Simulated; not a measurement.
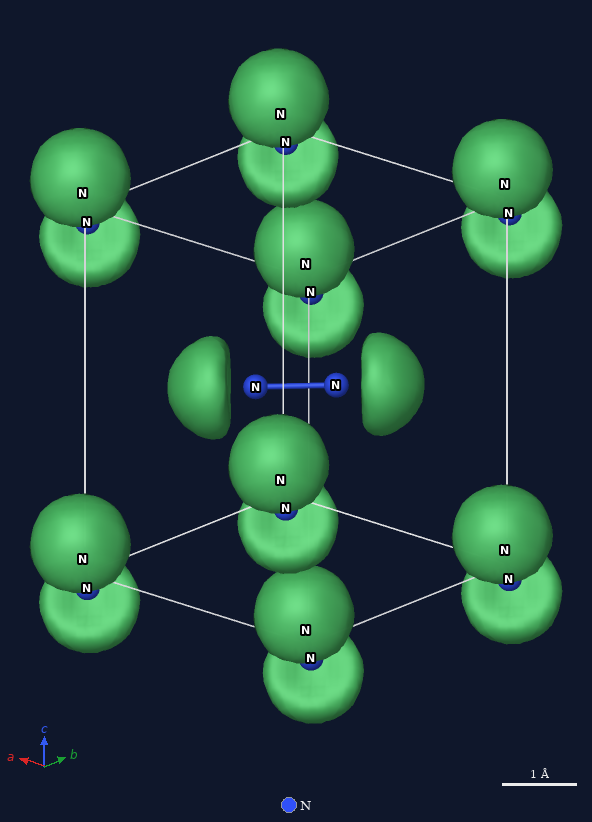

*N. Isosurface of the electron localisation function at 0.9 (green), seen at an oblique angle. Core shells and regions of very low density are left out. Sticks mark near contacts.*

Space group P4₂/mnm; a cell that goes back to a database of computed crystals (as listed there, or changed since), not necessarily the ambient phase; not relaxed (largest force 0.9 eV/Å).

These are results of Kohn-Sham DFT of a periodic cell, PBEsol, built-in PAW, not measurements.

Core electrons are frozen (PAW), and the valence fields are smoothed inside the atomic spheres.

Question: Describe the localisation domains.

Answer: At this value the surface marks out four lobes on N, pointing away from the bonds (lone pairs), counted in one cell of 4 atoms. Any copies at cell faces, edges or corners count once.

Values along some short contacts:
N–N (1.11 Å): the ELF peaks at about 0.85 between the atoms (inside overlapping PAW spheres, so only a guide) (a short, multiple covalent bond).

Run time: the PBEsol single point behind this (4 atoms in its input) needed 2.2 s (wall time) on 2 threads of Arm Neoverse N1, with a peak memory of 0.32 GiB. The host was shared, so the time is rough. The program was a development build.
